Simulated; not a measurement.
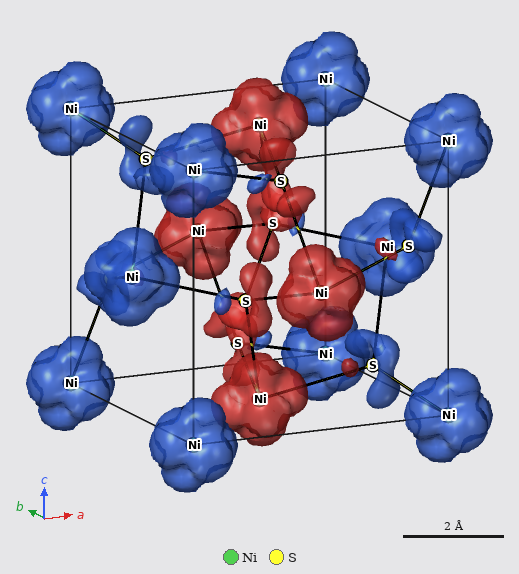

Figure. NiS2. Isosurfaces of the spin density (up minus down) at +0.04 (blue) and −0.04 e/Å³ (red), seen slightly off an axis. Sticks mark near contacts.

Space group Pa-3; spin-polarised.

The calculation used an electronic-structure code, DFT, r2SCAN, PAW, plane waves, scalar-relativistic.

The density is the valence pseudo-density of a PAW calculation; it isn't the true density close to the nuclei.

Q: Which atoms carry the moments, and with what signs?

A: The spin density sits on Ni: +1.3 μB (×2) and −1.3 μB (×2) in one cell of 12 atoms, with smaller moments on other sites: S (±0.05 μB): antiferromagnetic in this solution, which needn't be the ground state, with some nearest magnetic neighbours parallel and some opposed. The cell of the calculation (12 atoms) carries 0.0 μB of net spin moment.

Run time: the run behind this (12 atoms in its input) needed 28 s of wall time on 4 threads of Arm Neoverse V1, with a peak memory of 1.2 GiB. The host was shared, so the time is rough. The program was a development build.
